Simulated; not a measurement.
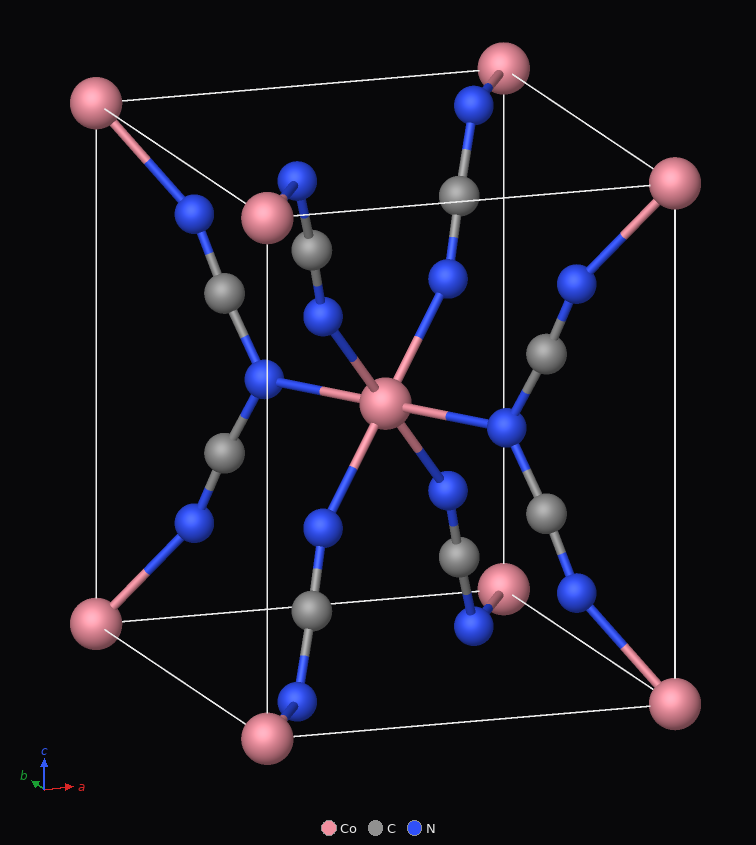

An orthographic ball-and-stick view of the structure, slightly off an axis. The conventional unit cell is drawn as a box.

Cell parameters: a = 5.97 Å, b = 7.04 Å, c = 7.40 Å, α = 90.00°, β = 90.00°, γ = 90.00°.

The composition is CoC4N6.

> Which atoms are bonded to Co?

Each Co has six N in a distorted octahedral arrangement at about 2.0 to 2.2 Å.

> Give the coordination environment of C.

Each C has two N in a nearly linear arrangement at about 1.2 to 1.3 Å.

> What is the topology of the bonding, in broad terms?

The bonds build a three-dimensional framework.

The structure was taken from a measured structure from the Crystallography Open Database. The atoms were relaxed in a fixed cell with DFT, PBE, plane-wave PAW, scalar-relativistic.

Cost: the run behind this (22 atoms in its input) took 7.5 min of wall time on 2 threads of Arm Neoverse V2, with a peak memory of 1.5 GiB. The host was shared, and the program was a development build.
